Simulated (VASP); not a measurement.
Consider CuI.

```
CELL_PARAMETERS angstrom
5.72418 0.00000 0.00000
0.00000 5.72418 0.00000
0.00000 0.00000 5.72418
ATOMIC_POSITIONS crystal
Cu 0.00000 0.00000 0.00000
Cu 0.50000 0.50000 0.00000
Cu 0.50000 0.00000 0.50000
Cu 0.00000 0.50000 0.50000
I 0.50000 0.00000 0.00000
I 0.00000 0.50000 0.00000
I 0.00000 0.00000 0.50000
I 0.50000 0.50000 0.50000
```

Space group Fm-3m; a cell that goes back to a database of computed crystals (as listed there, or changed since), not necessarily the ambient phase.

These are results of Kohn-Sham DFT of a periodic cell, PBE, VASP PAW PBE potentials, recommended in VASP 6.6.1, not measurements.

Q: Predict the valence pseudo-density and electron localisation function between the atoms.

A: Cu–I (2.86 Å): the density is about 0.27 e/Å³ at the midpoint, with its minimum of 0.23 e/Å³ about 1.3 Å from Cu; the ELF is about 0.50 at the midpoint and 0.15 at its lowest between the atoms.

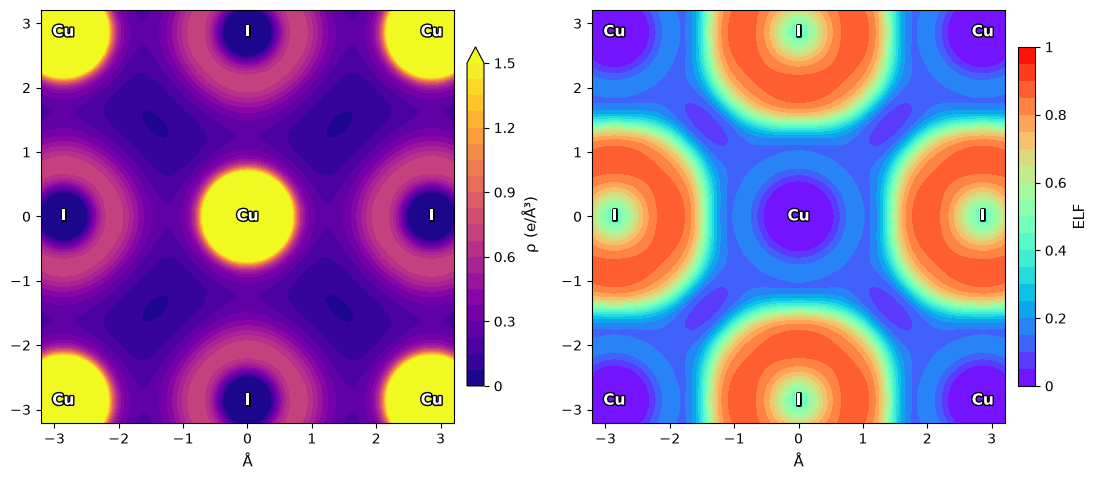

Computed valence pseudo-density and electron localisation function on the (100) plane of the conventional cell, in this order. 

The density is the valence pseudo-density of a PAW calculation; it isn't the true density close to the nuclei.

Cost: the PBE single point behind this (2 atoms in its input) took 8.1 s (wall time) on one MPI rank of Intel Xeon Platinum 8488C (Sapphire Rapids). Launch command: `mpirun -np 1 vasp_std > vasp.out`. The host was shared with other jobs.
